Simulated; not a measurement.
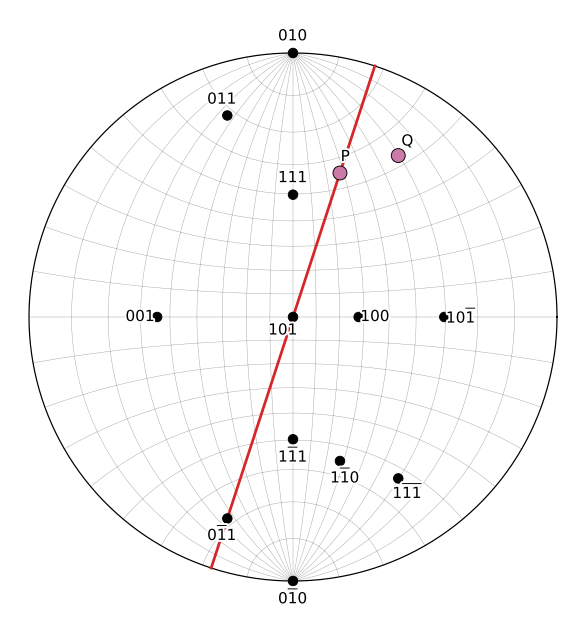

For ZrSe₃, coordinates from a relaxation with DFT, r2SCAN+rVV10, plane waves, PAW: stereographic projection of plane normals (upper hemisphere) centred on (1 0 1). Geometry calculated from the standardised cell; symmetry tolerance 0.002 Å.

a = 5.456 Å, b = 3.764 Å, c = 9.479 Å, α = 90.00°, β = 97.61°, γ = 90.00°.

Q: Index the poles marked P, Q.

A: P is (1 1 0), 59.7° from the centre; Q is (1 1 −1), 72.3° from the centre.

Q: Which zone does the coloured great circle trace?

A: The zone [1 −1 −1]: its poles satisfy h − k − l = 0.

Q: What is the angle between the normals of (1 −1 1) and (0 1 0), and what are their d_hkl = 1/|g|?

A: 139.7°; d = 2.871 Å and 3.764 Å.

The r2SCAN+rVV10 relaxation behind this (8 atoms in its input) took 2.8 min of wall time on 2 threads of AMD EPYC 7R13 (Zen 3), with a peak memory of 1.5 GiB. The host was shared, and the program was a development build.
